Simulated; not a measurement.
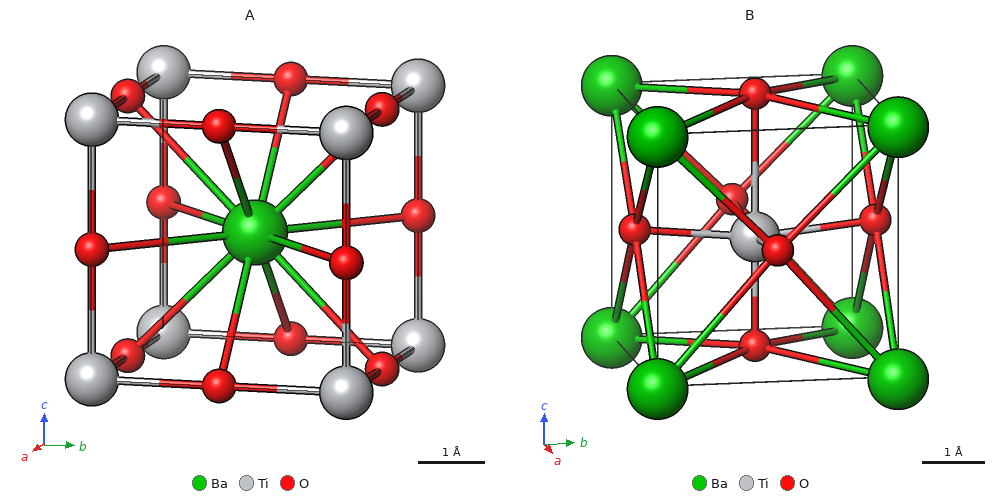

Two structures of BaTiO₃, each relaxed (cell and atoms) at zero pressure; conventional cells in solid outline, small ones repeated, each panel with its own scale. Alike in all runs: unnamed code; functional PBE; potentials built-in PAW; cutoff 420 eV; occupations fermi-dirac, width 0.05 eV; no spin polarisation; no spin-orbit coupling.

**Name the structure in each panel.**

A: cubic perovskite, Pm-3m; B: 5 atoms a cell on a primitive tetragonal lattice, P4mm.

**Which of these is lowest in energy, and how far above it do the others lie?**

B, then A (+11 meV/atom), static energies at zero smearing.

**Collect the results in a table.**

| panel | space group | E − E(lowest) (meV/atom) | volume (Å³/atom) | gap (eV) |
| --- | --- | --- | --- | --- |
| B | P4mm | 0 | 13.3 | 1.94 |
| A | Pm-3m | 11 | 13.0 | 1.84 |

The starts are database entries or structure types tried for this composition, and the most stable form need not be among them. Approximate functionals can misorder forms that lie within a few tens of meV/atom, as they do the rutile and anatase forms of TiO₂. Gaps are the least found among the computed k-points; where the band edges lie elsewhere, the true gap is smaller, at times by an eV.

Caveat: the plane-wave basis is chosen anew once the cell has moved, so the energies of steps on either side of that aren't comparable; semilocal functionals give gaps below the measured ones.

Of two timed runs behind this (PBE cell relaxation; inputs of 5 atoms), the shorter took 8.7 s of wall time and the longer 71 s, on 2 threads of Arm Neoverse V1 or Intel Xeon at 2.5 GHz (Skylake/Cascade Lake). Launch command: `dft run input.yaml --threads 2 --pin off --max-ram 5632MiB --backend cpu --events-out ev --progress --plain --runs-dir out`. The hosts were shared, so the times are rough. The program was a development build.
